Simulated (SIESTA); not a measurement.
**Energy of Ta3N along an even scaling of the cell**

System: Ta3N (P-3m1, 4 atoms in the cell).
Method: Kohn-Sham DFT of a periodic cell, LDA, PseudoDojo 0.4 standard, converted to PSML, no spin polarisation (SIESTA 5.4.2).

The 7 runs differ only in the geometry, by an even scaling of the cell at fixed fractional positions. The structure derives from a Materials Project entry.

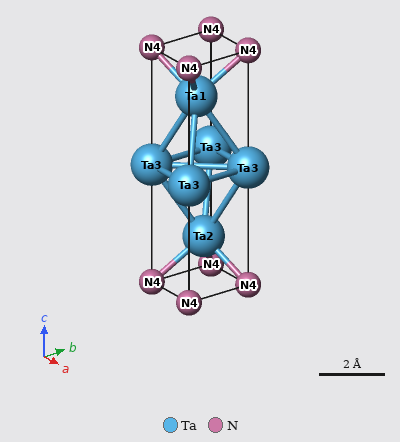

Figure 1. The structure of run 4 (ball-and-stick view of the cell of the calculation, seen slightly off an axis; atoms are numbered from 1 in the order of the input). An atom can appear more than once, as a periodic image.

## Input of run 4
```
SystemName                      Ta3N
SystemLabel                     Ta3N
NumberOfSpecies                 2
NumberOfAtoms                   4
%block ChemicalSpeciesLabel
  1  73 Ta
  2   7 N
%endblock ChemicalSpeciesLabel

LatticeConstant                 1.0 Ang
%block LatticeVectors
     3.0322239879     0.0000000000     0.0000000000
    -1.5161119940     2.6259830035     0.0000000000
     0.0000000000     0.0000000000     7.5241370000
%endblock LatticeVectors
AtomicCoordinatesFormat         Fractional
%block AtomicCoordinatesAndAtomicSpecies
     0.6666666667     0.3333333333     0.8260700000  1  Ta
     0.3333333333     0.6666666667     0.1739300000  1  Ta
     0.0000000000     0.0000000000     0.5000000000  1  Ta
     0.0000000000     0.0000000000     0.0000000000  2  N
%endblock AtomicCoordinatesAndAtomicSpecies

%block kgrid.MonkhorstPack
   10   0   0  0.0
    0  10   0  0.0
    0   0   4  0.0
%endblock kgrid.MonkhorstPack
XC.Functional                   LDA
XC.Authors                      PW92
PAO.BasisSize                   DZP
PAO.EnergyShift                 0.003 Ry
Mesh.Cutoff                     800 Ry
OccupationFunction              FD
ElectronicTemperature           0.05 eV
MaxSCFIterations                120
SCF.MustConverge                false
SCF.Mixer.Method                Pulay
SCF.Mixer.Weight                0.25
SCF.Mixer.History               8
SCF.DM.Tolerance                5.0e-05
SCF.H.Tolerance                 1.0e-03 eV
WriteForces                     true
Charge.Mulliken                 end
BandLinesScale                  ReciprocalLatticeVectors
%block BandLines
    1    0.000000   0.000000   0.000000  \Gamma
   12    0.500000   0.000000   0.000000  M
    7    0.333333   0.333333   0.000000  K
   14    0.000000   0.000000   0.000000  \Gamma
    4    0.000000   0.000000   0.500000  A
   12    0.500000   0.000000   0.500000  L
    7    0.333333   0.333333   0.500000  H
   14    0.000000   0.000000   0.500000  A
    1    0.500000   0.000000   0.500000  L
    4    0.500000   0.000000   0.000000  M
    1    0.333333   0.333333   0.000000  K
    4    0.333333   0.333333   0.500000  H
%endblock BandLines
%block PAO.Basis
  Ta 5
  n=5 0 2
    3.138 0.000
  n=6 0 2
    7.656 0.000
  n=5 1 2
    3.782 0.000
  n=6 1 1
    7.656
  n=5 2 2
    7.124 0.000
%endblock PAO.Basis
```

Command:
```bash
siesta Ta3N.fdf > Ta3N.out 2>&1
```

Run 3 has the same physical settings and fractional positions; its lattice vectors (Å) are:
```
   3.011873    0.000000    0.000000
  -1.505936    2.608358    0.000000
   0.000000    0.000000    7.473638
```

## Results, with one run withheld

| run | volume per atom (Å³) | free energy per atom, from the lowest run given (meV) | pressure (GPa) |
| --- | --- | --- | --- |
| 1 | 14.079 | 2.79 | 4.66 |
| 2 | 14.379 | 0.00 | −1.52 |
| 3 | 14.678 | ? | ? |
| 4 | 14.978 | 26.28 | −12.11 |
| 5 | 15.277 | 53.18 | −16.59 |
| 6 | 15.577 | 88.05 | −20.61 |
| 7 | 15.877 | 130.02 | −24.18 |

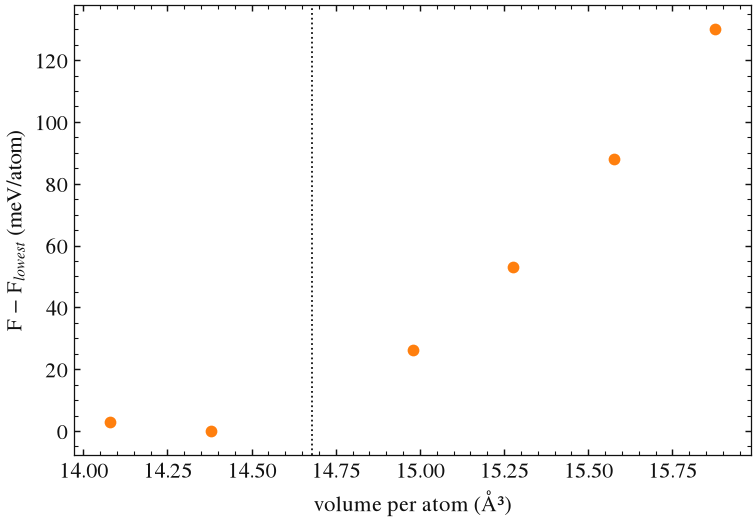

Figure 2. Free energy per atom of the runs given; the dotted line marks run 3.

What should run 3 give?

A cubic polynomial in V^(−2/3) (the Birch–Murnaghan form), fitted to the 6 runs given, misses them by at most 0.02 meV per atom. With x = V^(−2/3) − 0.16437 Å⁻², it reads F = 28.462 − 10739 x + 9.9427e+05 x² + 9.0749e+05 x³ (meV per atom). At run 3 it gives 8.19 meV per atom, and the run itself gives 8.21. The slope of the fit gives a pressure −dF/dV of −7.13 GPa there, and the run prints −7.12 GPa. The fit has its minimum at 14.301 Å³ per atom, where V d²F/dV² gives 289 GPa. Cell shape and fractional positions are held, so this is the stiffness under even scaling; the relaxed bulk modulus wasn't computed.

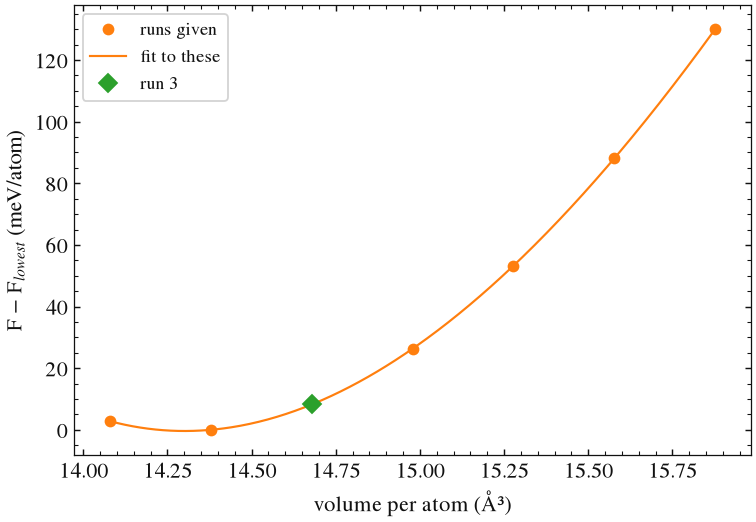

Figure 3. The fit and the withheld run.

## Some lines of the output (run 3)
```
[...]
outcell: Cell volume (Ang**3)        :     58.7132
stepf: Fermi-Dirac step function
siesta: Etot    =     -5596.184201
siesta: FreeEng =     -5596.211670
        iscf     Eharris(eV)        E_KS(eV)     FreeEng(eV)     dDmax    Ef(eV) dHmax(eV)
siesta: E_KS(eV) =            -5602.5448
siesta: E_KS - E_eggbox =     -5602.5448
siesta: Etot    =     -5602.544813
siesta: FreeEng =     -5602.568868
siesta:         Fermi =      -4.317124
siesta: Cell volume =         58.713228 Ang**3
    Orbital volume contribution        =           4.136474 eV
```

Notes: Points of doubt noted for this run: mulliken charges mean little with such far-reaching orbitals. Spin–orbit coupling is left out, which matters for Ta. With a small basis of atomic orbitals these values can differ much from converged plane-wave results.

Wall-clock times with 4 atoms in the input: LDA single point (6 runs), 2.2 to 2.4 min each; LDA band structure, 2.5 min. They ran on one thread of Arm Neoverse V1. This isn't a like-for-like benchmark. The hosts were shared with other jobs.
